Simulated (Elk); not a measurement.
# A series of single points on YN

System: YN (2 atoms in the cell).
Method: Kohn-Sham DFT of a periodic cell, LDA, APW+lo converged, no spin polarisation (Elk 11.2.3 (patched build)).

The 7 runs differ only in the geometry, by an even scaling of the cell at fixed fractional positions. The structure derives from a Materials Project entry.

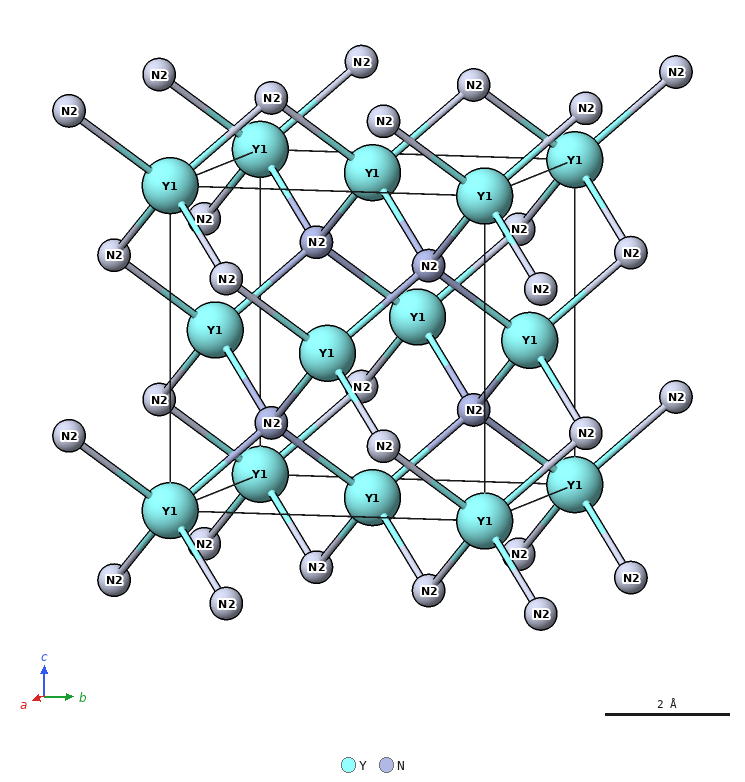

Figure 1. The structure of run 4 (ball-and-stick view of the cell 4 times as large as that of the calculation, set on its symmetry axes, seen slightly off an axis; neighbours outside the cell are drawn fainter; atoms are numbered from 1 in the order of the input). An atom can appear more than once, as a periodic image.

### Input of run 4
```
tasks
  0

xctype
  3

rgkmax
  10.0

gmaxvr
  20.0

lmaxapw
  10

lmaxo
  8

nrmtscf
  1.5

nxlo
  2

lorbcnd
  .true.

nempty
  8

epspot
  1e-06

epsengy
  1e-05

maxscl
  120

stype
  3

swidth
  0.001837466

tforce
  .true.

sppath
  './'

avec
  0.00000000000 5.00398154993 5.00398154993
  5.00398154993 0.00000000000 5.00398154993
  5.00398154993 5.00398154993 0.00000000000

atoms
  2
  'Y.in'
  1
  0.0000000000 0.0000000000 0.0000000000   0.000 0.000 0.000
  'N.in'
  1
  0.2500000000 0.2500000000 0.2500000000   0.000 0.000 0.000

ngridk
  9 9 9
```

Command:
```bash
OMP_NUM_THREADS=2 elk
```

Lattice vectors (Å) and fractional positions of run 4:
```
   0.000000    2.647993    2.647993
   2.647993    0.000000    2.647993
   2.647993    2.647993    0.000000
Y   0.000000  0.000000  0.000000
N   0.250000  0.250000  0.250000
```

Run 2 differs from it as follows:
```diff
-  0.00000000000 5.00398154993 5.00398154993
-  5.00398154993 0.00000000000 5.00398154993
-  5.00398154993 5.00398154993 0.00000000000
+  0.00000000000 4.93635188719 4.93635188719
+  4.93635188719 0.00000000000 4.93635188719
+  4.93635188719 4.93635188719 0.00000000000
```

### Results, with one run withheld

```tsv
run	volume per atom (Å³)	free energy per atom, from the lowest run given (meV)	gap on the mesh (eV)
1	17.453	0.00	2.17
2	17.825	?	?
3	18.196	12.36	2.06
4	18.567	26.39	2.02
5	18.939	44.96	1.97
6	19.310	67.66	1.92
7	19.681	94.03	1.87
```

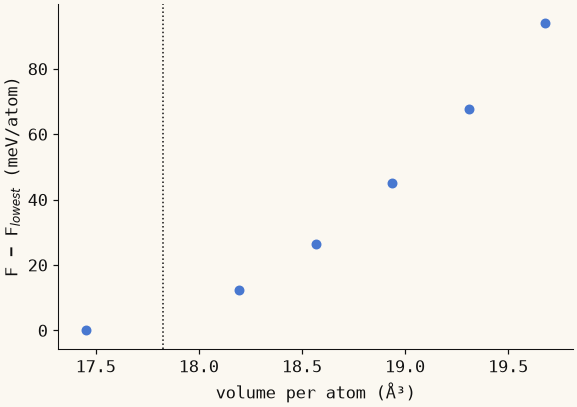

Figure 2. Free energy per atom of the runs given; the dotted line marks run 2.

Estimate the energy of run 2 from the others.

A cubic polynomial in V^(−2/3) (the Birch–Murnaghan form), fitted to the 6 runs given, misses them by at most 0.02 meV per atom. With x = V^(−2/3) − 0.14211 Å⁻², it reads F = 30.92 − 9324.3 x + 7.0554e+05 x² − 4.3406e+05 x³ (meV per atom). At run 2 it gives 3.40 meV per atom, and the run itself gives 3.38. The fit has no minimum inside this range. The gap on the mesh goes, without turning, from 2.17 eV in run 1 to 1.87 eV in run 7; run 2 has 2.12 eV. These are gaps of this functional on this mesh, which can miss the band edges; they aren't the measured gap.

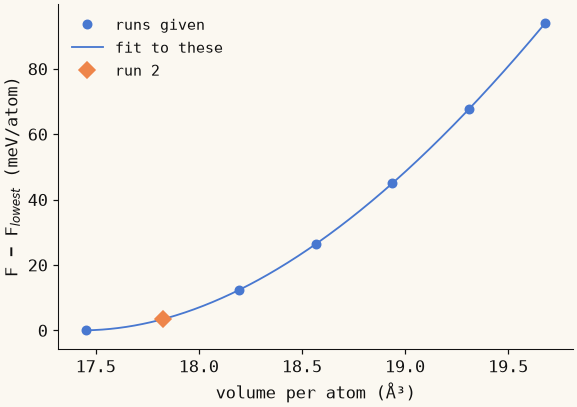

Figure 3. The fit and the withheld run.

### End of the output (run 2)
```
[...]



Charges :
 core                        :    30.00000000
 valence                     :    16.00000000
 interstitial                :    3.371648557
 muffin-tins (core leakage)
  species : 1 (Y)
   atom 1                    :    36.56527232     (  0.3558506916E-04)
  species : 2 (N)
   atom 1                    :    6.063079121     (  0.9663779399E-07)
 total in muffin-tins        :    42.62835144
 total calculated charge     :    46.00009549
 total charge                :    46.00000000
 error                       :   0.9549113092E-04

┌──────────────────────────────┐
│ Self-consistent loop stopped │
└──────────────────────────────┘

Wrote STATE.OUT

Forces :
 species :    1 (Y)
  atom :    1
   Hellmann-Feynman          :     0.00000000   -0.00000000    0.00000000
   IBS                       :    -0.00000000    0.00000000   -0.00000000
   total force               :    -0.00000000    0.00000000   -0.00000000
   total magnitude           :     0.00000000
 species :    2 (N)
  atom :    1
   Hellmann-Feynman          :    -0.00000000   -0.00000000    0.00000000
   IBS                       :     0.00000000    0.00000000    0.00000000
   total force               :     0.00000000   -0.00000000    0.00000000
   total magnitude           :     0.00000000
```

Run times: 7 timed runs behind this (LDA equation of state; inputs of 2 atoms) needed 3.6 to 4.1 min of wall time each (median 3.9 min), on 2 threads of Arm Neoverse V1. The hosts were shared with other jobs.
